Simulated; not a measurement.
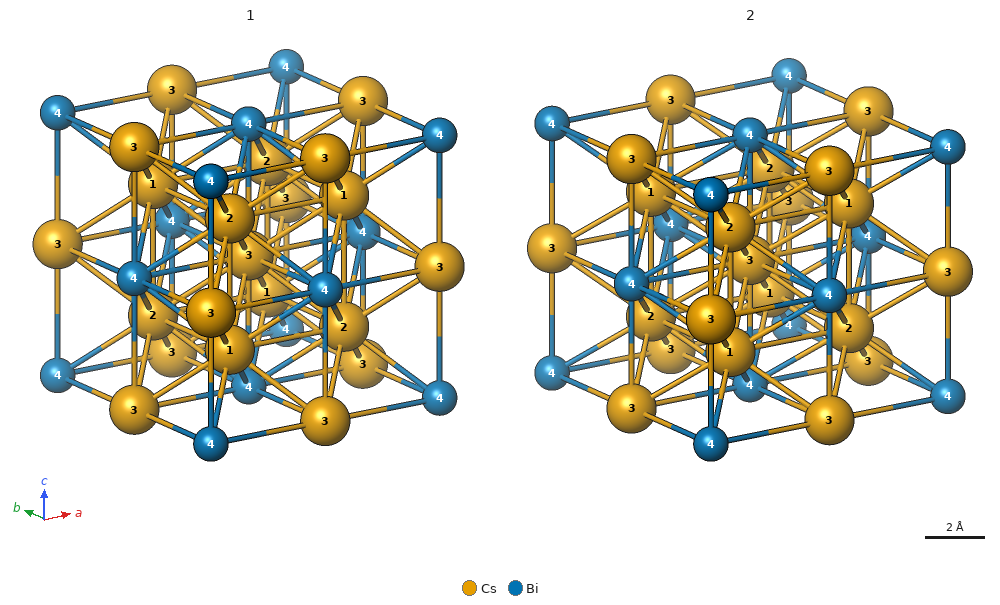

Two geometries of solid Cs₃Bi (built on the database structure type) at its r2SCAN-relaxed geometry: one is the relaxed structure, the other was perturbed away from it. The picture is a ball-and-stick view of the conventional cell (4 times the calculation's cell), seen from a free direction. Lengths and directions refer to the drawn axes.

Theory: DFT, r2SCAN, plane waves, PAW. Settings: plane-wave cutoff 500 eV; k-point mesh 6 × 6 × 6; occupations fixed; no spin polarisation.

Which one is perturbed?

Structure 2 is the perturbed one. The cell is strained by −5.0 % along c and +3.6 % across it (volume +2.0 %). The atoms and the free axis were relaxed with r2SCAN under that strain, and this is a single point on that geometry. Energy change: +3.2 meV per atom. Pressure: 0.0 GPa before, −0.2 GPa after. The principal stresses (compression positive) are 0.0 GPa along c and −0.3 GPa across it. All forces vanish by symmetry. Some distances before and after: Cs–Cs 4.680 → 4.445 to 4.850 Å, Bi–Cs 4.680 → 4.445 to 4.850 Å, Cs–Cs 4.053 → 4.087 Å, Bi–Cs 4.053 → 4.087 Å. The space group (tolerance 0.01 Å) goes from Fm-3m (No. 225) to I4/mmm (No. 139).

Cost: of two timed runs behind this (r2SCAN single point; inputs of 4 atoms), the shorter took 4.7 s of wall time and the longer 8.4 s, on 4 threads of Arm Neoverse V1. Launch command: `dft run input.yaml --threads 4 --pin off --max-ram 4608MiB --backend cpu --events-out ev --progress --plain --runs-dir out`. The hosts were shared, so the times are rough. The program was a development build.
